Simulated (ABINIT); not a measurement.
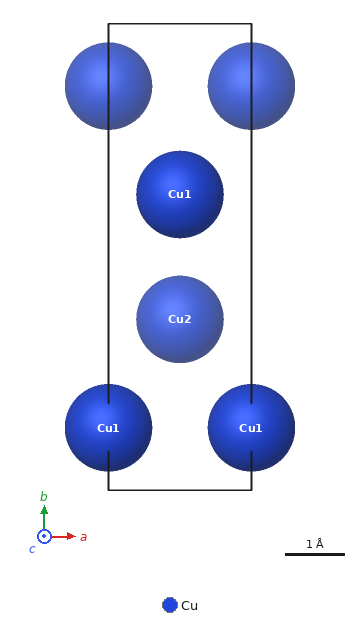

Figure 1. The input geometry (spheres-only view of the cell 2 times as large as that of the calculation, set on its symmetry axes, along the c axis; atoms are numbered from 1 in the order of the input). An atom can appear more than once, as a periodic image.

## Run report: Cu, geometry relaxation (part 1 of 4)

The run: geometry relaxation of Cu (2 atoms in the cell). Method and program: Kohn-Sham DFT of a periodic cell, PBEsol, JTH PAW PBE v2.0, no spin polarisation (ABINIT 10.8.3).

The structure derives from a Materials Project entry.

The program's output
```
.Version 10.8.3 of ABINIT
 Symmetries : space group Cm c m (# 63); Bravais oC (1-face-center ortho.)
================================================================================
 Values of the parameters that define the memory need of the present run
     intxc =       0    ionmov =       2      iscf =      17    lmnmax =      18
     lnmax =       6     mgfft =      40  mpssoang =       3    mqgrid =    3001
     natom =       2  nloc_mem =       2    nspden =       1   nspinor =       1
    nsppol =       1      nsym =       8    n1xccc =       1    ntypat =       1
    occopt =       3   xclevel =       2
       mpw =        1303          nfft =       38400          nkpt =          64
 PAW method is used; the additional fine FFT grid is defined by:
   mgfftf=        54    nfftf =     93312
================================================================================
================================================================================

--------------------------------------------------------------------------------
------------- Echo of variables that govern the present computation ------------
--------------------------------------------------------------------------------
 -outvars: echo values of preprocessed input variables --------
            acell      1.8897261259E+00  1.8897261259E+00  1.8897261259E+00 Bohr
              amu      6.35460000E+01
          chkprim           0
      chksymtnons           0
          dilatmx      1.08000000E+00
             ecut      2.60000000E+01 Hartree
           ecutsm      5.00000000E-01 Hartree
           enunit           1
           ionmov           2
                       outvar_i_n : Printing only first  50 k-points.
              ixc     -116133
                       outvar_i_n : Printing only first  50 k-points.
         kptrlatt        7    0    0      0    7    0      0    0    7
          kptrlen      3.22358774E+01
            natom           2
            nband          23
            ngfft          40      40      24
          ngfftdg          54      54      32
             nkpt          64
            nstep         100
             nsym           8
            ntime          60
           ntypat           1
                       prtocc : prtvol=0, do not print more k-points.
           occopt           3
          optcell           2
        pawecutdg      4.80000000E+01 Hartree
         pawxcdev           0
           prtden           0
        prtebands           0
           prteig           0
            prtwf           0
            rprim      1.2184636900E+00 -3.9763780104E+00  0.0000000000E+00
                       1.2184636900E+00  3.9763780104E+00  0.0000000000E+00
                       0.0000000000E+00  0.0000000000E+00  2.4754955235E+00
          spgroup          63
           tolmxf      2.00000000E-04
           tolsym      1.00000000E-06
           tolvrs      1.00000000E-09
           tsmear      1.83746611E-03 Hartree
            typat      1  1
           useylm           1
                       outvars : Printing only first  50 k-points.
           xangst      1.2184636900E+00 -2.9117692036E+00  1.8566216426E+00
                       1.2184636900E+00  2.9117692036E+00  6.1887388087E-01
            xcart      2.3025626685E+00 -5.5024463367E+00  3.5085064240E+00
                       2.3025626685E+00  5.5024463367E+00  1.1695021413E+00
             xred      8.6613335000E-01  1.3386665000E-01  7.5000000000E-01
                       1.3386665000E-01  8.6613335000E-01  2.5000000000E-01
            znucl       29.00000

================================================================================

 chkinp: Checking input parameters for consistency.

================================================================================
== DATASET  1 ==================================================================

--- !DatasetInfo
iteration_state: {dtset: 1, }
dimensions: {natom: 2, nkpt: 64, mband: 23, nsppol: 1, nspinor: 1, nspden: 1, mpw: 1303, }
cutoff_energies: {ecut:  26.0, pawecutdg:  48.0, }
electrons: {nelect:   3.80000000E+01, charge:   0.00000000E+00, occopt:   3.00000000E+00, tsmear:   1.83746611E-03, }
meta: {optdriver: 0, ionmov: 2, optcell: 2, iscf: 17, paral_kgb: 0, }
...

 Real(R)+Recip(G) space primitive vectors, cartesian coordinates (Bohr,Bohr^-1):
 R(1)=  2.3025627 -7.5142654  0.0000000  G(1)=  0.2171494 -0.0665401  0.0000000
 R(2)=  2.3025627  7.5142654  0.0000000  G(2)=  0.2171494  0.0665401  0.0000000
 R(3)=  0.0000000  0.0000000  4.6780086  G(3)=  0.0000000  0.0000000  0.2137662
 Unit cell volume ucvol=  1.6187844E+02 bohr^3
 Angles (23,13,12)=  9.00000000E+01  9.00000000E+01  1.45927198E+02 degrees

 Coarse grid specifications (used for wave-functions):

 getcut: wavevector=  0.0000  0.0000  0.0000  ngfft=  40  40  24
         ecut(hartree)=     30.326   => boxcut(ratio)=   2.05463

 Fine grid specifications (used for densities):

 getcut: wavevector=  0.0000  0.0000  0.0000  ngfft=  54  54  32
         ecut(hartree)=     55.987   => boxcut(ratio)=   2.03086

--- Pseudopotential description ------------------------------------------------
- pspini: atom type   1  psp file is ./Cu.GGA_PBE-JTH.xml
 Pseudopotential format is: paw10
 basis_size (lnmax)=  6 (lmn_size= 18), orbitals=   0   0   1   1   2   2
 Spheres core radius: rc_sph= 2.00090475
 Shapefunction is SIN type: shapef(r)=[sin(pi*r/rshp)/(pi*r/rshp)]**2
 Radius for shape functions =  1.80603571
 Compensation charge density is not taken into account in XC energy/potential

   2.82807967E+03                                ecore*ucvol(ha*bohr**3)
--------------------------------------------------------------------------------

================================================================================

=== [ionmov= 2] Broyden-Fletcher-Goldfarb-Shanno method (forces)
================================================================================

--- Iteration: ( 1/60) Internal Cycle: (1/1)
--------------------------------------------------------------------------------

---SELF-CONSISTENT-FIELD CONVERGENCE--------------------------------------------

--- !BeginCycle
iteration_state: {dtset: 1, itime: 1, icycle: 1, }
solver: {iscf: 17, nstep: 100, nline: 4, wfoptalg: 10, }
tolerances: {tolvrs: 1.00E-09, }
...

     iter   Etot(hartree)      deltaE(h)  residm     nres2
 ETOT  1  -391.84252194719    -3.918E+02 4.452E+01 3.855E+01
 ETOT  2  -395.69378879445    -3.851E+00 1.099E-01 1.532E+00
 ETOT  3  -395.69942580365    -5.637E-03 3.285E-02 8.058E+00
 ETOT  4  -395.69289679017     6.529E-03 5.074E-03 3.674E-01
 ETOT  5  -395.69206100857     8.358E-04 4.792E-02 2.395E-02
 ETOT  6  -395.69201478165     4.623E-05 9.791E-03 5.768E-03
 ETOT  7  -395.69201217579     2.606E-06 3.051E-03 1.065E-03
 ETOT  8  -395.69201018945     1.986E-06 4.822E-04 6.130E-05
 ETOT  9  -395.69201008174     1.077E-07 2.135E-04 3.153E-06
 ETOT 10  -395.69201009733    -1.558E-08 9.557E-05 1.619E-06
 ETOT 11  -395.69201009202     5.310E-09 1.026E-04 1.467E-07
 ETOT 12  -395.69201009290    -8.854E-10 4.899E-05 2.898E-08
 ETOT 13  -395.69201009301    -1.091E-10 4.777E-05 4.583E-09
 ETOT 14  -395.69201009300     1.415E-11 2.599E-05 3.874E-10

 At SCF step   14       nres2   =  3.87E-10 < tolvrs=  1.00E-09 =>converged.

 Cartesian components of stress tensor (hartree/bohr^3)
  sigma(1 1)=  5.41408204E-06  sigma(3 2)=  0.00000000E+00
  sigma(2 2)=  9.52476520E-05  sigma(3 1)=  0.00000000E+00
  sigma(3 3)=  2.94107407E-07  sigma(2 1)=  0.00000000E+00

--- !ResultsGS
iteration_state: {dtset: 1, itime: 1, icycle: 1, }
comment   : Summary of ground state results
lattice_vectors:
- [  2.3025627,  -7.5142654,   0.0000000, ]
- [  2.3025627,   7.5142654,   0.0000000, ]
- [  0.0000000,   0.0000000,   4.6780086, ]
lattice_lengths: [   7.85913,    7.85913,    4.67801, ]
lattice_angles: [ 90.000,  90.000, 145.927, ] # degrees, (23, 13, 12)
lattice_volume:   1.6187844E+02
convergence: {deltae:  1.415E-11, res2:  3.874E-10, residm:  2.599E-05, diffor: null, }
etotal    :  -3.95692010E+02
entropy   :   0.00000000E+00
fermie    :   2.46917197E-01
cartesian_stress_tensor: # hartree/bohr^3
- [  5.41408204E-06,   0.00000000E+00,   0.00000000E+00, ]
- [  0.00000000E+00,   9.52476520E-05,   0.00000000E+00, ]
- [  0.00000000E+00,   0.00000000E+00,   2.94107407E-07, ]
pressure_GPa:  -9.9007E-01
xred      :
- [  8.6613E-01,   1.3387E-01,   7.5000E-01, Cu]
- [  1.3387E-01,   8.6613E-01,   2.5000E-01, Cu]
cartesian_forces: # hartree/bohr
- [ -1.04333463E-19,   5.79696901E-04,  -0.00000000E+00, ]
- [  1.04333463E-19,  -5.79696901E-04,  -0.00000000E+00, ]
force_length_stats: {min:   5.79696901E-04, max:   5.79696901E-04, mean:   5.79696901E-04, }
...

 Integrated electronic density in atomic spheres:
 ------------------------------------------------
 Atom  Sphere_radius  Integrated_density
    1        2.00090         17.38352407
    2        2.00090         17.38352407

---OUTPUT-----------------------------------------------------------------------

 Cartesian coordinates (xcart) [bohr]
  2.30256266846300E+00 -5.50244633670986E+00  3.50850642399428E+00
  2.30256266846300E+00  5.50244633670986E+00  1.16950214133143E+00
 Reduced coordinates (xred)
  8.66133350000000E-01  1.33866650000000E-01  7.50000000000000E-01
  1.33866650000000E-01  8.66133350000000E-01  2.50000000000000E-01
 Cartesian forces (fcart) [Ha/bohr]; max,rms= 5.79697E-04 3.34688E-04 (free atoms)
 -1.04333462891316E-19  5.79696901077079E-04 -0.00000000000000E+00
  1.04333462891316E-19 -5.79696901077079E-04 -0.00000000000000E+00
 Gradient of E wrt nuclear positions in reduced coordinates (gred)
  4.35599637363495E-03 -4.35599637363495E-03 -0.00000000000000E+00
 -4.35599637363495E-03  4.35599637363495E-03 -0.00000000000000E+00
 Scale of Primitive Cell (acell) [bohr]
  1.88972612590778E+00  1.88972612590778E+00  1.88972612590778E+00
 Real space primitive translations (rprimd) [bohr]
  2.30256266846300E+00 -7.51426541273809E+00  0.00000000000000E+00
  2.30256266846300E+00  7.51426541273809E+00  0.00000000000000E+00
  0.00000000000000E+00  0.00000000000000E+00  4.67800856532571E+00
 Unitary Cell Volume (ucvol) [Bohr^3]=  1.61878435437544E+02
 Angles (23,13,12)= [degrees]
  9.00000000000000E+01  9.00000000000000E+01  1.45927198012562E+02
 Lengths [Bohr]
  7.85913351046229E+00  7.85913351046229E+00  4.67800856532571E+00
 Stress tensor in cartesian coordinates (strten) [Ha/bohr^3]
  5.41408204356164E-06  0.00000000000000E+00  0.00000000000000E+00
  0.00000000000000E+00  9.52476520368201E-05  0.00000000000000E+00
  0.00000000000000E+00  0.00000000000000E+00  2.94107406692556E-07
 Total energy (etotal) [Ha]= -3.95692010092996E+02

--- Iteration: ( 2/60) Internal Cycle: (1/1)
--------------------------------------------------------------------------------

---SELF-CONSISTENT-FIELD CONVERGENCE--------------------------------------------

--- !BeginCycle
iteration_state: {dtset: 1, itime: 2, icycle: 1, }
solver: {iscf: 17, nstep: 100, nline: 4, wfoptalg: 10, }
tolerances: {tolvrs: 1.00E-09, }
...

     iter   Etot(hartree)      deltaE(h)  residm     nres2
 ETOT  1  -395.69284075090    -3.957E+02 1.538E+01 8.608E-01
 ETOT  2  -395.69444717931    -1.606E-03 1.901E-01 1.932E+00
 ETOT  3  -395.69205312427     2.394E-03 5.865E-02 5.029E-02
 ETOT  4  -395.69204857325     4.551E-06 3.348E-02 1.479E-03
 ETOT  5  -395.69204908963    -5.164E-07 2.681E-03 6.727E-05
 ETOT  6  -395.69204905927     3.036E-08 5.467E-05 2.022E-05
 ETOT  7  -395.69204904995     9.328E-09 8.275E-06 2.587E-07
 ETOT  8  -395.69204905053    -5.829E-10 2.202E-05 1.772E-08
 ETOT  9  -395.69204905058    -5.411E-11 3.412E-06 2.576E-09
 ETOT 10  -395.69204905058    -1.194E-12 1.328E-06 7.453E-10

 At SCF step   10       nres2   =  7.45E-10 < tolvrs=  1.00E-09 =>converged.

 Cartesian components of stress tensor (hartree/bohr^3)
  sigma(1 1)= -4.32919445E-06  sigma(3 2)=  0.00000000E+00
  sigma(2 2)=  7.02427445E-05  sigma(3 1)=  0.00000000E+00
  sigma(3 3)= -1.26025295E-05  sigma(2 1)=  0.00000000E+00

--- !ResultsGS
iteration_state: {dtset: 1, itime: 2, icycle: 1, }
comment   : Summary of ground state results
lattice_vectors:
- [  2.3021887,  -7.4927939,   0.0000000, ]
- [  2.3021887,   7.4927939,   0.0000000, ]
- [  0.0000000,   0.0000000,   4.6779673, ]
lattice_lengths: [   7.83850,    7.83850,    4.67797, ]
lattice_angles: [ 90.000,  90.000, 145.840, ] # degrees, (23, 13, 12)
lattice_volume:   1.6138824E+02
convergence: {deltae: -1.194E-12, res2:  7.453E-10, residm:  1.328E-06, diffor: null, }
etotal    :  -3.95692049E+02
entropy   :   0.00000000E+00
fermie    :   2.48312884E-01
cartesian_stress_tensor: # hartree/bohr^3
- [ -4.32919445E-06,   0.00000000E+00,   0.00000000E+00, ]
- [  0.00000000E+00,   7.02427445E-05,   0.00000000E+00, ]
- [  0.00000000E+00,   0.00000000E+00,  -1.26025295E-05, ]
pressure_GPa:  -5.2282E-01
xred      :
- [  8.6609E-01,   1.3391E-01,   7.5000E-01, Cu]
- [  1.3391E-01,   8.6609E-01,   2.5000E-01, Cu]
cartesian_forces: # hartree/bohr
- [  6.75122556E-20,   5.25282442E-04,  -0.00000000E+00, ]
- [ -6.75122556E-20,  -5.25282442E-04,  -0.00000000E+00, ]
force_length_stats: {min:   5.25282442E-04, max:   5.25282442E-04, mean:   5.25282442E-04, }
...

 Integrated electronic density in atomic spheres:
 ------------------------------------------------
 Atom  Sphere_radius  Integrated_density
    1        2.00090         17.38490077
    2        2.00090         17.38490077

---OUTPUT-----------------------------------------------------------------------

 Cartesian coordinates (xcart) [bohr]
  2.30218868056708E+00 -5.48614544343094E+00  3.50847546766251E+00
  2.30218868056708E+00  5.48614544343094E+00  1.16949182255417E+00
 Reduced coordinates (xred)
  8.66094776908072E-01  1.33905223091928E-01  7.50000000000000E-01
  1.33905223091928E-01  8.66094776908072E-01  2.50000000000000E-01
 Cartesian forces (fcart) [Ha/bohr]; max,rms= 5.25282E-04 3.03272E-04 (free atoms)
  6.75122556448332E-20  5.25282442277990E-04 -0.00000000000000E+00
 -6.75122556448332E-20 -5.25282442277990E-04 -0.00000000000000E+00
 Gradient of E wrt nuclear positions in reduced coordinates (gred)
  3.93583309431003E-03 -3.93583309431003E-03 -0.00000000000000E+00
 -3.93583309431003E-03  3.93583309431003E-03  0.00000000000000E+00
 Scale of Primitive Cell (acell) [bohr]
  7.83849689530219E+00  7.83849689530219E+00  4.67796729021668E+00
 Real space primitive translations (rprimd) [bohr]
  2.30218868056708E+00 -7.49279392861774E+00  0.00000000000000E+00
  2.30218868056708E+00  7.49279392861774E+00  0.00000000000000E+00
  0.00000000000000E+00  0.00000000000000E+00  4.67796729021668E+00
 Unitary Cell Volume (ucvol) [Bohr^3]=  1.61388237669579E+02
 Angles (23,13,12)= [degrees]
  9.00000000000000E+01  9.00000000000000E+01  1.45840461268428E+02
 Lengths [Bohr]
  7.83849689530219E+00  7.83849689530219E+00  4.67796729021668E+00
 Stress tensor in cartesian coordinates (strten) [Ha/bohr^3]
 -4.32919445110536E-06  0.00000000000000E+00  0.00000000000000E+00
  0.00000000000000E+00  7.02427445460341E-05  0.00000000000000E+00
  0.00000000000000E+00  0.00000000000000E+00 -1.26025294516496E-05
 Total energy (etotal) [Ha]= -3.95692049050584E+02

 Difference of energy with previous step (new-old):
           Absolute (Ha)=-3.89576E-05
           Relative     =-9.84543E-08

--- Iteration: ( 3/60) Internal Cycle: (1/1)
--------------------------------------------------------------------------------

---SELF-CONSISTENT-FIELD CONVERGENCE--------------------------------------------

--- !BeginCycle
iteration_state: {dtset: 1, itime: 3, icycle: 1, }
solver: {iscf: 17, nstep: 100, nline: 4, wfoptalg: 10, }
tolerances: {tolvrs: 1.00E-09, }
...

     iter   Etot(hartree)      deltaE(h)  residm     nres2
 ETOT  1  -395.69682891209    -3.957E+02 2.436E+02 5.395E+00
 ETOT  2  -395.70502874492    -8.200E-03 5.877E-01 1.062E+01
 ETOT  3  -395.69233896033     1.269E-02 7.409E-02 5.173E-01
 ETOT  4  -395.69209466727     2.443E-04 1.933E-02 7.706E-03
 ETOT  5  -395.69210962979    -1.496E-05 2.329E-03 1.174E-03
 ETOT  6  -395.69210856106     1.069E-06 3.021E-04 2.182E-04
 ETOT  7  -395.69210840739     1.537E-07 1.253E-03 1.905E-06
 ETOT  8  -395.69210841420    -6.804E-09 4.471E-05 2.216E-07
 ETOT  9  -395.69210841458    -3.857E-10 7.992E-05 3.067E-08
 ETOT 10  -395.69210841458    -1.421E-12 1.198E-05 3.489E-09
 ETOT 11  -395.69210841459    -4.889E-12 9.234E-06 1.372E-10

 At SCF step   11       nres2   =  1.37E-10 < tolvrs=  1.00E-09 =>converged.

 Cartesian components of stress tensor (hartree/bohr^3)
  sigma(1 1)= -2.64958706E-05  sigma(3 2)=  0.00000000E+00
  sigma(2 2)=  2.05276316E-08  sigma(3 1)=  0.00000000E+00
  sigma(3 3)= -3.98433114E-05  sigma(2 1)=  0.00000000E+00
```

Timing: the PBEsol cell relaxation behind this (2 atoms in its input) took 8.8 min on one thread of Arm Neoverse V2. Launch command: `abinit run.abi > log 2>&1`. The host was shared with other jobs, which can slow a run.
